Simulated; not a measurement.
Single-point calculation of Al$_{4}$Cu$_{15}$ (part 2 of 2)

Continued. System: Al$_{4}$Cu$_{15}$ (19 atoms in the cell). Method: DFT PBE, scalar-relativistic, plane waves, PAW, no spin polarisation; cutoff 500 eV, 10×10×2 k-mesh, Gaussian smearing of 0.05 eV. The structure derives from a Materials Project entry.

Geometry of the input (Å; fractional positions):
```
3.4185  0.0000  0.0000
0.0000  3.4185  0.0000
0.0000  0.0000  17.4830
Al 0.0000  0.0000  0.1910
Al 0.0000  0.0000  0.3967
Al 0.0000  0.0000  0.6033
Al 0.0000  0.0000  0.8090
Cu 0.5000  0.5000  0.0000
Cu 0.5000  0.5000  0.1896
Cu 0.5000  0.5000  0.3966
Cu 0.5000  0.5000  0.6034
Cu 0.5000  0.5000  0.8104
Cu 0.5000  0.0000  0.0900
Cu 0.5000  0.0000  0.2927
Cu 0.5000  0.0000  0.5000
Cu 0.5000  0.0000  0.7073
Cu 0.5000  0.0000  0.9100
Cu 0.0000  0.5000  0.0900
Cu 0.0000  0.5000  0.2927
Cu 0.0000  0.5000  0.5000
Cu 0.0000  0.5000  0.7073
Cu 0.0000  0.5000  0.9100
```

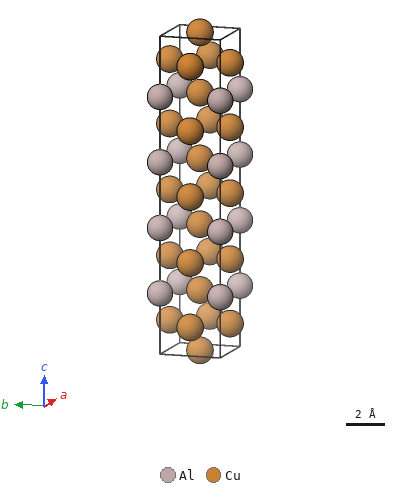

Fig. 1: The input geometry (spheres-only view of the cell of the calculation, seen at an oblique angle).

### Log, continued
```
  k-point 0: bands = ["-95.7487", "-95.7487", "-95.6531", "-95.6526", "-95.6115", "-95.6115", "-95.5922", "-95.5922", "-95.5458", "-95.5263", "-95.3209", "-95.3201", "-95.3002", "-95.3002", "-94.8812", "-53.1682", "-53.1682", "-53.1682", "-53.1682", "-53.0792", "-53.0792", "-53.0765", "-53.0765", "-53.0492", "-53.0489", "-53.0246", "-53.0246", "-53.0245", "-53.0245", "-52.9988", "-52.9984", "-52.9983", "-52.9970", "-52.9720", "-52.9572", "-52.9572", "-52.9345", "-52.9066", "-52.8866", "-52.8743",
      "-52.8743", "-52.8743", "-52.8743", "-52.8080", "-52.8080", "-52.7294", "-52.7294", "-52.7244", "-52.7244", "-52.7058", "-52.6970", "-52.6801", "-52.6782", "-52.6309", "-52.6309", "-52.6284", "-52.6284", "-52.2997", "-52.2283", "-52.2283", "6.2548", "6.6146", "7.1208", "8.0953", "9.0858", "10.4930", "10.7220", "11.6366", "11.6371", "12.1756", "12.1910", "12.2389", "12.3875", "12.4081", "12.5545", "12.6823", "12.6823", "12.6942", "12.6984", "12.7505",
      "12.7505", "12.7519", "12.7614", "12.8778", "12.8891", "12.8891", "12.8920", "13.0021", "13.0811", "13.0811", "13.1067", "13.1402", "13.1941", "13.1941", "13.7642", "13.9731", "14.0198", "14.0303", "14.0303", "14.0698", "14.0698", "14.0966", "14.1382", "14.2135", "14.3314", "14.4100", "14.4100", "14.4491", "14.4491", "14.5704", "14.6986", "14.7156", "14.7156", "14.8398", "14.8398", "14.8858", "14.9136", "14.9396", "14.9607", "14.9607",
      "15.0347", "15.2660", "15.2660", "15.2794", "15.3076", "15.3487", "15.3757", "15.3986", "15.3986", "15.4207", "15.4434", "15.4835", "15.5046", "15.5939", "15.8692", "15.8798", "15.8798", "15.9478", "15.9669", "16.0144", "16.0294", "16.0294", "16.1429", "16.1441", "18.0989", "18.0989", "18.9817", "19.0223", "19.0223", "19.5959", "19.5959", "21.2989", "21.2989", "21.9460", "21.9460", "22.8489", "23.1751", "23.1837", "23.2098", "23.2399",
      "24.1262", "24.2064", "24.2064", "24.3941", "24.4996", "24.7394", "24.7394", "24.8694", "25.8605", "25.8819", "26.5737", "26.8603", "27.0054", "27.5430", "27.5702", "27.5702", "27.6853", "27.8898", "27.8898"]
  k-point 1: bands = ["-95.7487", "-95.7487", "-95.6531", "-95.6526", "-95.6115", "-95.6115", "-95.5922", "-95.5922", "-95.5458", "-95.5263", "-95.3209", "-95.3201", "-95.3002", "-95.3002", "-94.8812", "-53.1682", "-53.1682", "-53.1682", "-53.1682", "-53.0792", "-53.0792", "-53.0765", "-53.0765", "-53.0492", "-53.0489", "-53.0246", "-53.0246", "-53.0245", "-53.0245", "-52.9988", "-52.9984", "-52.9983", "-52.9970", "-52.9720", "-52.9572", "-52.9572", "-52.9345", "-52.9066", "-52.8866", "-52.8743",
      "-52.8743", "-52.8743", "-52.8743", "-52.8080", "-52.8080", "-52.7294", "-52.7294", "-52.7244", "-52.7244", "-52.7058", "-52.6970", "-52.6801", "-52.6782", "-52.6309", "-52.6309", "-52.6284", "-52.6284", "-52.2997", "-52.2283", "-52.2283", "6.2764", "6.5449", "7.2554", "7.8969", "9.5642", "9.7617", "11.3491", "11.3731", "11.6635", "12.1052", "12.2266", "12.3238", "12.3326", "12.4158", "12.4901", "12.6900", "12.6900", "12.7010", "12.7075", "12.7323",
      "12.7323", "12.7376", "12.8347", "12.8919", "12.9028", "12.9285", "12.9285", "12.9754", "13.0233", "13.0233", "13.0903", "13.1164", "13.2293", "13.2293", "13.7825", "13.9427", "13.9427", "13.9560", "14.0526", "14.0743", "14.1165", "14.2190", "14.2270", "14.2270", "14.2925", "14.2925", "14.4705", "14.4915", "14.4915", "14.5270", "14.7258", "14.7258", "14.7525", "14.8210", "14.8210", "14.8382", "14.8521", "15.0207", "15.0407", "15.0407",
      "15.0846", "15.0926", "15.0926", "15.1069", "15.2674", "15.3152", "15.3200", "15.3757", "15.3914", "15.4750", "15.5034", "15.5493", "15.5493", "15.5958", "15.7634", "15.8798", "15.8798", "15.9478", "15.9667", "15.9695", "15.9695", "16.1429", "16.1441", "16.4723", "18.2372", "18.2372", "18.6890", "18.6890", "18.7946", "20.0747", "20.0747", "20.6897", "20.6897", "22.7281", "22.7281", "23.1737", "23.1857", "23.2091", "23.2400", "23.2481",
      "23.2481", "23.2537", "23.9386", "24.4943", "24.5221", "24.8308", "25.1843", "25.8815", "25.8815", "25.8961", "26.2639", "26.2639", "26.5502", "26.5822", "27.4183", "27.6298", "28.2970", "28.3415", "28.7871"]
  k-point 2: bands = ["-95.7487", "-95.7487", "-95.6530", "-95.6526", "-95.6111", "-95.6111", "-95.5927", "-95.5927", "-95.5454", "-95.5268", "-95.3203", "-95.3196", "-95.3007", "-95.3006", "-94.8813", "-53.1685", "-53.1685", "-53.1681", "-53.1681", "-53.0796", "-53.0790", "-53.0778", "-53.0764", "-53.0479", "-53.0476", "-53.0236", "-53.0235", "-53.0233", "-53.0232", "-52.9989", "-52.9984", "-52.9984", "-52.9972", "-52.9708", "-52.9562", "-52.9558", "-52.9347", "-52.9083", "-52.8893", "-52.8758",
      "-52.8758", "-52.8748", "-52.8738", "-52.8094", "-52.8090", "-52.7271", "-52.7269", "-52.7230", "-52.7221", "-52.7046", "-52.6969", "-52.6809", "-52.6787", "-52.6332", "-52.6330", "-52.6313", "-52.6307", "-52.2992", "-52.2283", "-52.2283", "6.3872", "6.7444", "7.2485", "8.2131", "9.2093", "10.5955", "10.8137", "11.6905", "11.7002", "12.2082", "12.2303", "12.2737", "12.3825", "12.4657", "12.5331", "12.6841", "12.7053", "12.7123", "12.7168", "12.7373",
      "12.7556", "12.7571", "12.7668", "12.8787", "12.9226", "12.9348", "12.9359", "13.0251", "13.0263", "13.0299", "13.1811", "13.1973", "13.1992", "13.2196", "13.7548", "13.8646", "13.8750", "13.8939", "13.9809", "14.0358", "14.1431", "14.1623", "14.1781", "14.1917", "14.3156", "14.3655", "14.4078", "14.4377", "14.4601", "14.4980", "14.6222", "14.6847", "14.7107", "14.8206", "14.8342", "14.8715", "14.8982", "14.9226", "14.9747", "14.9813",
      "15.0380", "15.1288", "15.1425", "15.2385", "15.2434", "15.2703", "15.3140", "15.3603", "15.3839", "15.3923", "15.4173", "15.4655", "15.5575", "15.6715", "15.7280", "15.7667", "15.8303", "15.8449", "15.9277", "15.9478", "16.0085", "16.1659", "16.2795", "16.3199", "17.4172", "18.2919", "18.4144", "18.7821", "19.2148", "19.2523", "19.8293", "20.2184", "20.9454", "21.4567", "22.1591", "22.7491", "22.8858", "22.9541", "23.5275", "23.6161",
      "24.0749", "24.1362", "24.3652", "24.7799", "24.8804", "24.9796", "25.1873", "25.6475", "26.1159", "26.1330", "26.3027", "26.3900", "27.1421", "27.3818", "27.4166", "27.7251", "28.0099", "28.0869", "28.7079"]
  k-point 41: bands = ["-95.7484", "-95.7484", "-95.6521", "-95.6520", "-95.6021", "-95.6021", "-95.6021", "-95.6021", "-95.5362", "-95.5362", "-95.3102", "-95.3102", "-95.3101", "-95.3101", "-94.8818", "-53.1714", "-53.1714", "-53.1714", "-53.1714", "-53.0865", "-53.0865", "-53.0808", "-53.0808", "-53.0683", "-53.0683", "-53.0348", "-53.0345", "-53.0008", "-53.0008", "-53.0002", "-52.9999", "-52.9999", "-52.9646", "-52.9571", "-52.9521", "-52.9521", "-52.9376", "-52.9376", "-52.9223", "-52.8959",
      "-52.8840", "-52.8523", "-52.8368", "-52.8368", "-52.7706", "-52.7514", "-52.7340", "-52.7336", "-52.7334", "-52.6968", "-52.6968", "-52.6865", "-52.6865", "-52.6222", "-52.6221", "-52.6181", "-52.6180", "-52.2925", "-52.2284", "-52.2284", "10.6834", "10.7172", "10.8330", "10.9615", "11.4681", "11.4681", "11.6250", "11.6250", "11.9253", "11.9253", "12.0752", "12.1687", "12.1687", "12.1785", "12.2013", "12.2013", "12.3589", "12.6855", "12.7788", "12.7881",
      "13.1414", "13.1785", "13.3976", "13.3976", "13.3979", "13.4402", "13.4402", "13.5696", "13.5696", "13.5951", "13.7828", "13.7828", "13.8234", "13.8234", "13.8742", "13.8742", "13.8752", "13.8863", "13.8863", "13.9592", "13.9789", "14.0381", "14.0381", "14.0595", "14.0648", "14.1496", "14.2437", "14.2826", "14.3235", "14.3235", "14.4944", "14.5096", "14.5602", "14.5602", "14.6379", "14.6379", "14.6586", "14.6586", "14.7864", "14.7942",
      "14.7997", "14.8554", "14.8554", "14.8578", "14.8761", "14.9387", "15.0969", "15.1019", "15.1547", "15.2041", "15.2242", "15.2242", "15.2295", "15.2455", "15.3605", "15.4285", "15.4285", "15.4324", "15.4398", "15.4780", "15.7716", "15.7716", "16.0428", "16.1289", "16.1678", "16.4664", "16.4664", "16.5679", "16.5792", "16.5792", "16.8333", "16.8730", "16.8730", "18.4012", "18.4012", "20.2957", "20.3062", "20.4117", "20.4117", "21.3203",
      "21.3203", "21.3656", "21.8199", "21.8989", "21.8989", "22.4862", "22.6627", "23.8023", "23.8023", "24.7188", "25.0141", "25.5862", "25.8128", "25.8128", "26.2392", "28.4665", "28.5399", "29.4287", "29.4287"]
--- Bader charges: 19 sites ---
  site symbol  charge [e]  shift [e]
     0     Al      1.9845     0.0007
     1     Al      1.9355     0.0008
     2     Al      1.9355     0.0008
     3     Al      1.9845     0.0007
     4     Cu     -0.0908     0.0003
     5     Cu     -0.7100     0.0002
     6     Cu     -0.7674     0.0001
     7     Cu     -0.7674     0.0001
     8     Cu     -0.7100     0.0002
     9     Cu     -0.3010     0.0002
    10     Cu     -0.6015     0.0003
    11     Cu     -0.5924     0.0004
    12     Cu     -0.6015     0.0003
    13     Cu     -0.3009     0.0002
    14     Cu     -0.3010     0.0002
    15     Cu     -0.6015     0.0003
    16     Cu     -0.5924     0.0004
    17     Cu     -0.6015     0.0003
    18     Cu     -0.3010     0.0002
  estimated error of the sums over rays = 6.1e-4 e
```

### Key numbers

| quantity | value |
| --- | --- |
| outcome | converged |
| space group (tolerance 0.01 Å) | P4/mmm (123) |
| electrons treated | 297 |
| free energy | −101526.0940 eV |
| Fermi energy | 17.999 eV |
| gap on the k-point mesh | none (metallic) |
| pressure | 33.64 GPa |
| largest force (length of the vector) | 0.360 eV/Å |
| hardware | 4 threads of Intel Xeon (Granite Rapids), 32 GiB of memory available, shared host |
| wall time | 49 s (CPU time 3.2 min) |
| peak memory | 2.1 GiB |

### Remarks

The cell is under a pressure of 34 GPa at this level, so it is not at its volume of zero pressure.
